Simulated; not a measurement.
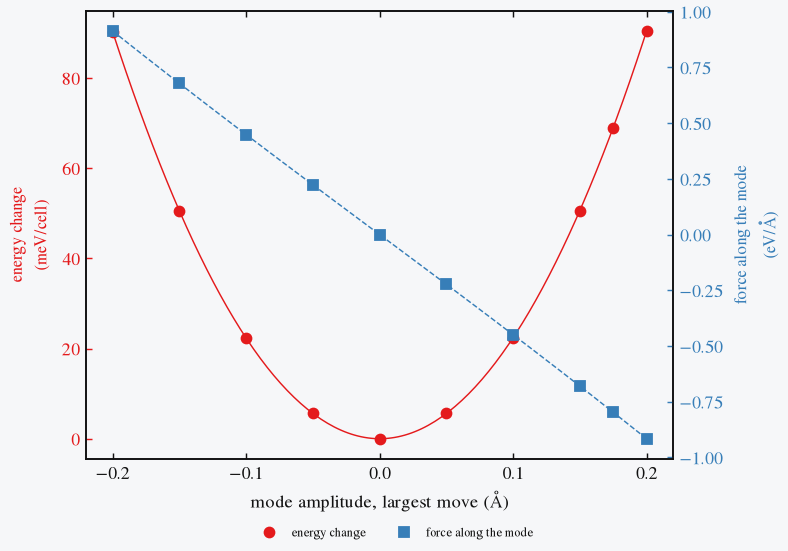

The plot gives the computed energy change and force along the mode against mode amplitude for In₃GaN₄, space group P3m1 (No. 156).

Starting cell:
```
CELL_PARAMETERS angstrom
3.44675 0.00000 0.00000
-1.72337 2.98497 0.00000
0.00000 0.00000 11.23484
ATOMIC_POSITIONS crystal
In 0.00000 0.00000 0.74934
In 0.33333 0.66667 0.00865
In 0.33333 0.66667 0.48983
Ga 0.00000 0.00000 0.24688
N 0.00000 0.00000 0.07510
N 0.00000 0.00000 0.55781
N 0.33333 0.66667 0.29610
N 0.33333 0.66667 0.81709
```

Displacement pattern for amplitude 1 (x, y, z for each atom, in the order of the cell):
| atom | x | y | z |
| --- | --- | --- | --- |
| In1 | 0.00 | −0.58 | 0.00 |
| In2 | 0.00 | 1.00 | 0.00 |
| In3 | 0.00 | −0.85 | 0.00 |
| Ga4 | 0.00 | 0.67 | 0.00 |
| N5 | 0.00 | 0.93 | 0.00 |
| N6 | 0.00 | −0.81 | 0.00 |
| N7 | 0.00 | 0.56 | 0.00 |
| N8 | 0.00 | −0.51 | 0.00 |

Calculation: a normal mode of the cell frozen into a crystal at growing amplitude, by plane-wave density functional theory with PAW datasets, free energies less that of the undisturbed cell; scalar-relativistic. Level: PBEsol, no spin polarisation.

wave cutoff 420 eV; k mesh 12×12×4; occupations Gaussian; smearing width 0.15 eV; k shift (0, 0, 0) (mesh steps); start relaxed.

Does the undistorted structure sit at the bottom of the curve?

Answer. Yes: the energy rises on both sides of the starting structure, which is therefore a minimum along this path.

How does the force along the mode vary with mode amplitude?

Answer. It falls from 0.91 eV/Å at mode amplitude −0.200 Å to −0.92 eV/Å at 0.200 Å, and changes sign near 0.000 Å.

What does the calculation give for the harmonic force constant k (E = k x²/2 near the start)?

Answer. 4.45 eV/Å².

What does the calculation give for the phonon wavenumber?

Answer. 63.9 cm⁻¹.

Run times: 10 of the runs behind this (PBEsol single point; inputs of 8 atoms) took 23 to 56 s of wall time each (median 42 s), on 2 threads of Arm Neoverse V1. Launch command: `dft run input.yaml --threads 2 --pin off --max-ram 5120MiB --backend cpu --events-out ev --progress --plain --runs-dir out`. The hosts were shared, and the program was a development build.
